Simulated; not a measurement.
```cif
data_structure
_symmetry_space_group_name_H-M 'P 1'
_symmetry_Int_Tables_number 1
_cell_length_a 5.4130
_cell_length_b 5.4130
_cell_length_c 3.3078
_cell_angle_alpha 90.000
_cell_angle_beta 90.000
_cell_angle_gamma 90.000
_cell_volume 96.92
loop_
_atom_site_label
_atom_site_type_symbol
_atom_site_fract_x
_atom_site_fract_y
_atom_site_fract_z
_atom_site_occupancy
Zr1 Zr 0.29613 0.29613 0.00000 1
Zr2 Zr 0.70387 0.70387 0.00000 1
Zr3 Zr 0.79613 0.20387 0.50000 1
Zr4 Zr 0.20387 0.79613 0.50000 1
N1 N 0.00000 0.00000 0.00000 1
N2 N 0.50000 0.50000 0.50000 1
```

Space group P4₂/mnm; a cell that goes back to a database of computed crystals (as listed there, or changed since), not necessarily the ambient phase.

The calculation used an electronic-structure code, DFT r2SCAN, scalar-relativistic, plane waves, PAW.

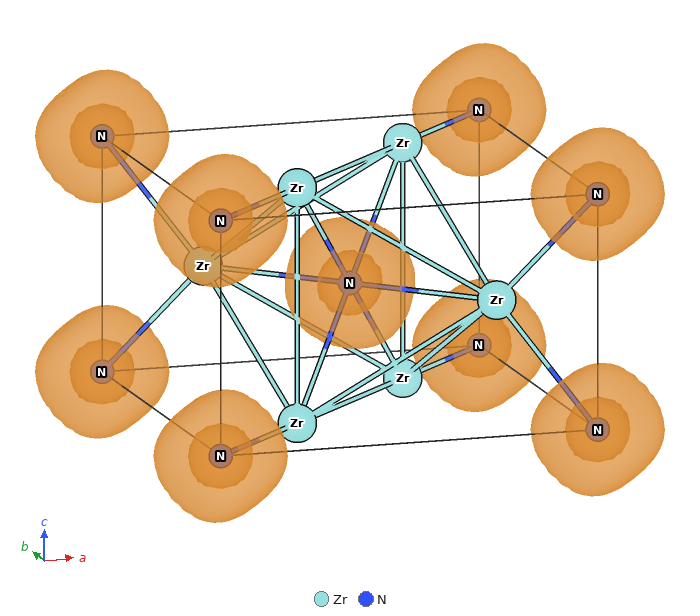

Zr2N. Isosurface of the electron localisation function at 0.7 (orange), seen slightly off an axis. Only the valence region is drawn (cores and ρ < 0.01 e/Å³ removed). Sticks mark near contacts.

In a PAW calculation such maps are meaningful between the atoms, not at the nuclei.

Describe the localisation domains.

The ELF exceeds this value in two regions wrapped around N (the valence shell of each), counted in one cell of 6 atoms. Regions shared between cells count once.

Values along some short contacts:
Zr–N (2.27 Å): the ELF peaks at about 0.80 in the valence shell of N, 0.7 Å from its nucleus, and drops to about 0.15 between the two atoms (no shared electron pair shows on this line). Zr–Zr (3.12 Å): the ELF is about 0.10 at the midpoint (no shared electron pair shows on this line).

Does the calculation give a band gap?

It is gapless in this calculation (a metal or semimetal).

The r2SCAN single point behind this (6 atoms in its input) needed 31 s on one thread of Intel Xeon Platinum 8488C (Sapphire Rapids), with a peak memory of 0.75 GiB. Command: `dft run input.yaml --threads 1 --pin off --max-ram 2560MiB --backend cpu --events-out ev --progress --plain --runs-dir out`. The host was shared, and the program was a development build.
